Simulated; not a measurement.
**ZrN: one change and its effect**

System: ZrN (Fm-3m, 2 atoms in the cell).
Method of run A: DFT, LDA, PAW with the program's default frozen-core files, scalar-relativistic; levels and slopes on a fine mesh, independent-particle optical spectra, no spin polarisation.

The structure derives from an entry of the Crystallography Open Database. Text and figures count atoms from 1; the logs count them from 0 in places.

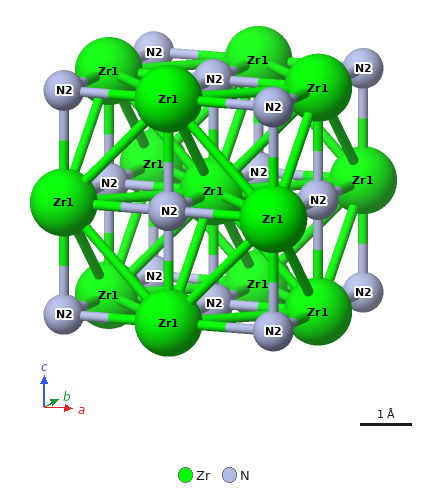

**Figure 1.** The structure (ball-and-stick view of the cell 4 times as large as that of the calculation, set on its symmetry axes, seen slightly off an axis; atoms are numbered from 1 in the order of the input). Near neighbours in the crystal (not all of them lie inside the picture): Zr has 6 N at 2.26 Å and 12 Zr at 3.20 Å; N has 6 Zr at 2.26 Å.

Input file, run A:
```yaml
crystal:
  lattice:
    - [0.0, 2.26207391752, 2.26207391752]
    - [2.26207391752, 0.0, 2.26207391752]
    - [2.26207391752, 2.26207391752, 0.0]
  atoms:
    - { symbol: Zr, position: [0.5, 0.5, 0.5] }
    - { symbol: "N", position: [0.0, 0.0, 0.0] }
kpoints:
  mp_grid: { grid: [12, 12, 12] }
scf:
  occupations: { method: fermi_dirac, width: 0.05 }
hamiltonian:
  xc: lda
  pseudopotentials: { kind: paw }
output:
  forces: true
  stress: true
  eigenvalues: true
  eigenstates:
    nscf_kmesh: { grid: [20, 20, 20] }
    de_dk: true
    e_range: [-14, 14]
  optics:
    e_range: [0, 25]
    de: 0.2
    sigma: 0.2
    bands: { spectra_wanted_up_to: 25 }
    nscf_kmesh: { grid: [20, 20, 20] }
    drude_damping: 0.2
checkpoint:
  write: ck
  write_wavefunctions: false
```

Launched with:
```bash
dft run input.yaml --threads 1 --pin off --max-ram 3072MiB --backend cpu --events-out ev --progress --plain --runs-dir out
```

Hardware: 1 thread of Arm Neoverse V1, 24 GiB of memory available, shared host.

Output, shortened to warnings, some set-up lines, iterations and results (run A):
```
Basis set: ecut = 420 eV, 459 PW (Γ)
Symmetry: 48 space group operations
k-points: 72 of 1728
Initial density: superposition of atomic densities (neutral atoms: chi_scale 0, normalization atom), corrected by the library's trained network
[...]
SCF iter   1: F=—  HF=-4455.355488 eV  |F-HF|=—  |Δ(HF+E_count)|=         —  Δρ=8.85e-3  dr2=1.72e-2  ethr=1.77e-3  ⟨swp⟩=5.1  Hψ=4673  notcnv=0
SCF iter   2: F=—  HF=-4455.351895 eV  |F-HF|=—  |Δ(HF+E_count)|=   3.59e-3  Δρ=3.27e-3  dr2=1.92e-3  ethr=1.01e-4  ⟨swp⟩=1.3  Hψ=1541  notcnv=0  defer=7
SCF iter   3: F=—  HF=-4455.351499 eV  |F-HF|=—  |Δ(HF+E_count)|=   3.96e-4  Δρ=5.72e-4  dr2=3.26e-5  ethr=1.13e-5  ⟨swp⟩=2.3  Hψ=1119  notcnv=0  defer=7
SCF iter   4: F=—  HF=-4455.351495 eV  |F-HF|=—  |Δ(HF+E_count)|=   4.47e-6  Δρ=9.52e-5  dr2=1.07e-6  ethr=1.92e-7  ⟨swp⟩=1.7  Hψ=1049  notcnv=0  defer=7
SCF iter   5: F=—  HF=-4455.351495 eV  |F-HF|=—  |Δ(HF+E_count)|=   3.05e-8  Δρ=9.57e-6  dr2=8.99e-9  ethr=6.31e-9  ⟨swp⟩=1.8  Hψ=1073  notcnv=0  defer=7
SCF iter   6: F=—  HF=-4455.351495 eV  |F-HF|=—  |Δ(HF+E_count)|=  3.48e-10  Δρ=4.74e-7  dr2=1.07e-11  ethr=5.29e-11  ⟨swp⟩=2.3  Hψ=1411  notcnv=0  defer=7
SCF iter   7: F=-4455.351495 eV  HF=-4455.351495 eV  |F-HF|=1.82e-12  |Δ(HF+E_count)|=  1.82e-12  Δρ=4.98e-8  dr2=1.09e-13  ethr=1.00e-12  ⟨swp⟩=5.8  Hψ=3621  notcnv=0
SCF 1 converged in 7 iterations: F = -4455.351495 eV  dr2 = 1.09e-13
NSCF: frozen V_eff on 256 k-points
Optics k sum: 0 of 256 k-points
Optics k sum: 13 of 256 k-points
Optics k sum: 26 of 256 k-points
Optics k sum: 39 of 256 k-points
Optics k sum: 52 of 256 k-points
Optics k sum: 64 of 256 k-points
Optics k sum: 77 of 256 k-points
Optics k sum: 90 of 256 k-points
Optics k sum: 103 of 256 k-points
Optics k sum: 116 of 256 k-points
Optics k sum: 128 of 256 k-points
Optics k sum: 141 of 256 k-points
Optics k sum: 154 of 256 k-points
Optics k sum: 167 of 256 k-points
Optics k sum: 180 of 256 k-points
Optics k sum: 192 of 256 k-points
Optics k sum: 205 of 256 k-points
Optics k sum: 218 of 256 k-points
Optics k sum: 231 of 256 k-points
Optics k sum: 244 of 256 k-points
Optics k sum: 256 of 256 k-points
Optics k sum: 0 of 256 k-points
Optics k sum: 13 of 256 k-points
Optics k sum: 26 of 256 k-points
Optics k sum: 39 of 256 k-points
Optics k sum: 52 of 256 k-points
Optics k sum: 64 of 256 k-points
Optics k sum: 77 of 256 k-points
Optics k sum: 90 of 256 k-points
Optics k sum: 103 of 256 k-points
Optics k sum: 116 of 256 k-points
Optics k sum: 128 of 256 k-points
Optics k sum: 141 of 256 k-points
Optics k sum: 154 of 256 k-points
Optics k sum: 167 of 256 k-points
Optics k sum: 180 of 256 k-points
Optics k sum: 192 of 256 k-points
Optics k sum: 205 of 256 k-points
Optics k sum: 218 of 256 k-points
Optics k sum: 231 of 256 k-points
Optics k sum: 244 of 256 k-points
Optics k sum: 256 of 256 k-points
Optics k sum: 0 of 256 k-points
Optics k sum: 13 of 256 k-points
Optics k sum: 26 of 256 k-points
Optics k sum: 39 of 256 k-points
Optics k sum: 52 of 256 k-points
Optics k sum: 64 of 256 k-points
Optics k sum: 77 of 256 k-points
Optics k sum: 90 of 256 k-points
Optics k sum: 103 of 256 k-points
Optics k sum: 116 of 256 k-points
Optics k sum: 128 of 256 k-points
Optics k sum: 141 of 256 k-points
Optics k sum: 154 of 256 k-points
Optics k sum: 167 of 256 k-points
Optics k sum: 180 of 256 k-points
Optics k sum: 192 of 256 k-points
Optics k sum: 205 of 256 k-points
Optics k sum: 218 of 256 k-points
Optics k sum: 231 of 256 k-points
Optics k sum: 244 of 256 k-points
Optics k sum: 256 of 256 k-points
Optics k sum: 0 of 256 k-points
Optics k sum: 13 of 256 k-points
Optics k sum: 26 of 256 k-points
Optics k sum: 39 of 256 k-points
Optics k sum: 52 of 256 k-points
Optics k sum: 64 of 256 k-points
Optics k sum: 77 of 256 k-points
Optics k sum: 90 of 256 k-points
Optics k sum: 103 of 256 k-points
Optics k sum: 116 of 256 k-points
Optics k sum: 128 of 256 k-points
Optics k sum: 141 of 256 k-points
Optics k sum: 154 of 256 k-points
Optics k sum: 167 of 256 k-points
Optics k sum: 180 of 256 k-points
Optics k sum: 192 of 256 k-points
Optics k sum: 205 of 256 k-points
Optics k sum: 218 of 256 k-points
[...]
```

The input of run B differs as follows (lines with − go, lines with + come):
```diff
+  dispersion: d3bjatm
```

What does this change do to the results?

The total energies belong to different models, so their difference says nothing on which is more stable or more accurate. The pressure goes from 0.00 to −5.24 GPa. The dispersion correction adds attraction between all atoms, which pulls the cell inwards and lowers the pressure.

Output, shortened to warnings, some set-up lines, iterations and results (run B):
```
Warning: the engine holds no damping parameters fitted to this dispersion correction and functional, so the run takes those fitted to pbe (hamiltonian.dispersion, under Limitations)
Basis set: ecut = 420 eV, 459 PW (Γ)
Symmetry: 48 space group operations
k-points: 72 of 1728
Initial density: superposition of atomic densities (neutral atoms: chi_scale 0, normalization atom), corrected by the library's trained network
[...]
SCF iter   1: F=—  HF=-4456.158150 eV  |F-HF|=—  |Δ(HF+E_count)|=         —  Δρ=8.85e-3  dr2=1.72e-2  ethr=1.77e-3  ⟨swp⟩=5.1  Hψ=4673  notcnv=0
SCF iter   2: F=—  HF=-4456.154558 eV  |F-HF|=—  |Δ(HF+E_count)|=   3.59e-3  Δρ=3.27e-3  dr2=1.92e-3  ethr=1.01e-4  ⟨swp⟩=1.3  Hψ=1541  notcnv=0  defer=7
SCF iter   3: F=—  HF=-4456.154162 eV  |F-HF|=—  |Δ(HF+E_count)|=   3.96e-4  Δρ=5.72e-4  dr2=3.26e-5  ethr=1.13e-5  ⟨swp⟩=2.3  Hψ=1119  notcnv=0  defer=7
SCF iter   4: F=—  HF=-4456.154157 eV  |F-HF|=—  |Δ(HF+E_count)|=   4.47e-6  Δρ=9.52e-5  dr2=1.07e-6  ethr=1.92e-7  ⟨swp⟩=1.7  Hψ=1049  notcnv=0  defer=7
SCF iter   5: F=—  HF=-4456.154157 eV  |F-HF|=—  |Δ(HF+E_count)|=   3.05e-8  Δρ=9.57e-6  dr2=8.99e-9  ethr=6.31e-9  ⟨swp⟩=1.8  Hψ=1073  notcnv=0  defer=7
SCF iter   6: F=—  HF=-4456.154157 eV  |F-HF|=—  |Δ(HF+E_count)|=  3.48e-10  Δρ=4.74e-7  dr2=1.07e-11  ethr=5.29e-11  ⟨swp⟩=2.3  Hψ=1411  notcnv=0  defer=7
SCF iter   7: F=-4456.154157 eV  HF=-4456.154157 eV  |F-HF|=1.82e-12  |Δ(HF+E_count)|=  1.82e-12  Δρ=4.98e-8  dr2=1.09e-13  ethr=1.00e-12  ⟨swp⟩=5.8  Hψ=3621  notcnv=0
SCF 1 converged in 7 iterations: F = -4456.154157 eV  dr2 = 1.09e-13
NSCF: frozen V_eff on 256 k-points
Optics k sum: 0 of 256 k-points
Optics k sum: 13 of 256 k-points
Optics k sum: 26 of 256 k-points
Optics k sum: 39 of 256 k-points
Optics k sum: 52 of 256 k-points
Optics k sum: 64 of 256 k-points
Optics k sum: 77 of 256 k-points
Optics k sum: 90 of 256 k-points
Optics k sum: 103 of 256 k-points
Optics k sum: 116 of 256 k-points
Optics k sum: 128 of 256 k-points
Optics k sum: 141 of 256 k-points
Optics k sum: 154 of 256 k-points
Optics k sum: 167 of 256 k-points
Optics k sum: 180 of 256 k-points
Optics k sum: 192 of 256 k-points
Optics k sum: 205 of 256 k-points
Optics k sum: 218 of 256 k-points
Optics k sum: 231 of 256 k-points
Optics k sum: 244 of 256 k-points
Optics k sum: 256 of 256 k-points
Optics k sum: 0 of 256 k-points
Optics k sum: 13 of 256 k-points
Optics k sum: 26 of 256 k-points
Optics k sum: 39 of 256 k-points
Optics k sum: 52 of 256 k-points
Optics k sum: 64 of 256 k-points
Optics k sum: 77 of 256 k-points
Optics k sum: 90 of 256 k-points
Optics k sum: 103 of 256 k-points
Optics k sum: 116 of 256 k-points
Optics k sum: 128 of 256 k-points
Optics k sum: 141 of 256 k-points
Optics k sum: 154 of 256 k-points
Optics k sum: 167 of 256 k-points
Optics k sum: 180 of 256 k-points
Optics k sum: 192 of 256 k-points
Optics k sum: 205 of 256 k-points
Optics k sum: 218 of 256 k-points
Optics k sum: 231 of 256 k-points
Optics k sum: 244 of 256 k-points
Optics k sum: 256 of 256 k-points
Optics k sum: 0 of 256 k-points
Optics k sum: 13 of 256 k-points
Optics k sum: 26 of 256 k-points
Optics k sum: 39 of 256 k-points
Optics k sum: 52 of 256 k-points
Optics k sum: 64 of 256 k-points
Optics k sum: 77 of 256 k-points
Optics k sum: 90 of 256 k-points
Optics k sum: 103 of 256 k-points
Optics k sum: 116 of 256 k-points
Optics k sum: 128 of 256 k-points
Optics k sum: 141 of 256 k-points
Optics k sum: 154 of 256 k-points
Optics k sum: 167 of 256 k-points
Optics k sum: 180 of 256 k-points
Optics k sum: 192 of 256 k-points
Optics k sum: 205 of 256 k-points
Optics k sum: 218 of 256 k-points
Optics k sum: 231 of 256 k-points
Optics k sum: 244 of 256 k-points
Optics k sum: 256 of 256 k-points
Optics k sum: 0 of 256 k-points
Optics k sum: 13 of 256 k-points
Optics k sum: 26 of 256 k-points
Optics k sum: 39 of 256 k-points
Optics k sum: 52 of 256 k-points
Optics k sum: 64 of 256 k-points
Optics k sum: 77 of 256 k-points
Optics k sum: 90 of 256 k-points
Optics k sum: 103 of 256 k-points
Optics k sum: 116 of 256 k-points
Optics k sum: 128 of 256 k-points
Optics k sum: 141 of 256 k-points
Optics k sum: 154 of 256 k-points
Optics k sum: 167 of 256 k-points
Optics k sum: 180 of 256 k-points
Optics k sum: 192 of 256 k-points
Optics k sum: 205 of 256 k-points
Optics k sum: 218 of 256 k-points
[...]
```

The two runs side by side:

| quantity | run A | run B |
| --- | --- | --- |
| outcome | converged | converged |
| free energy per atom (eV) | −2227.6757 | −2228.0771 |
| energy per atom, smearing taken to zero (eV) | −2227.6752 | −2228.0765 |
| pressure (GPa) | 0.00 | −5.24 |
| largest force (eV/Å) | 0.000 | 0.000 |
| irreducible k-points | 72 | 72 |
| plane waves at Γ | 459 | 459 |
| wall time (shared host) | 1.9 min | 2 min |

For both runs: The cell holds an odd number of electrons but the run has no spin polarisation. For run A: Warnings: the optical spectrum is taken on partly filled bands. For run B: Warnings: the optical spectrum is taken on partly filled bands; the dispersion correction has no parameters fitted for this combination and takes those fitted for PBE. The cell is under a tension of 5.2 GPa at this level, so it is not at its volume of zero pressure.
